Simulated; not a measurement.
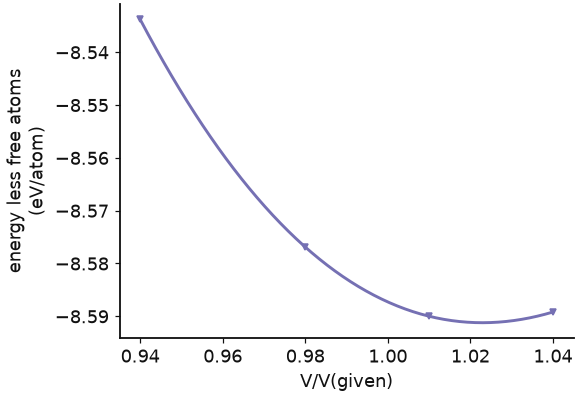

The plot gives the computed energy less free atoms against V/V(given) for TiO₂, space group P4_2/mnm (No. 136).

Starting cell:
```cif
data_structure
_symmetry_space_group_name_H-M 'P 1'
_symmetry_Int_Tables_number 1
_cell_length_a 4.5940
_cell_length_b 4.5940
_cell_length_c 2.9590
_cell_angle_alpha 90.000
_cell_angle_beta 90.000
_cell_angle_gamma 90.000
_cell_volume 62.45
loop_
_atom_site_label
_atom_site_type_symbol
_atom_site_fract_x
_atom_site_fract_y
_atom_site_fract_z
_atom_site_occupancy
Ti1 Ti 0.00000 0.00000 0.00000 1
Ti2 Ti 0.50000 0.50000 0.50000 1
O1 O 0.30600 0.30600 0.00000 1
O2 O 0.19400 0.80600 0.50000 1
O3 O 0.69400 0.69400 0.00000 1
O4 O 0.80600 0.19400 0.50000 1
```

Computed with an electronic-structure code: periodic Kohn-Sham DFT of a crystal at fixed atoms, scaled to the stated factor times the given cell; pressure positive in compression, energy less spherical unpolarised free atoms. Level: PBE.

- method: all-electron LAPW
- relativity: scalar
- k mesh: 7×7×10
- occupations: Fermi–Dirac
- smearing width: 0.05 eV
- basis error target: 0.5 (meV/atom)
- nucleus: Gaussian

V(given) is 10.41 Å³/atom.

From this curve and the settings, what does the calculation give for the pressure at the same points?

The pressure falls from 23.0 GPa at V/V(given) 0.94 to −3.6 GPa at 1.04, and changes sign near 1.02.

| V/V(given) | pressure (GPa) |
| --- | --- |
| 0.94 | 23.0 |
| 0.98 | 10.7 |
| 1.01 | 3.0 |
| 1.04 | −3.6 |

Limits of the calculation: shape and atomic fractions are frozen while scaling, which makes layered, chain and framework solids too stiff.

Timing: 4 timed runs behind this (inputs of 6 atoms) took 66 to 73 s of wall time each, on 2 threads of Arm Neoverse V1. Launch command: `dft run input.yaml --threads 2 --pin off --max-ram 6144MiB --backend cpu --events-out ev --progress --plain --runs-dir out`. The hosts were shared, so the times are rough. The program was a development build.
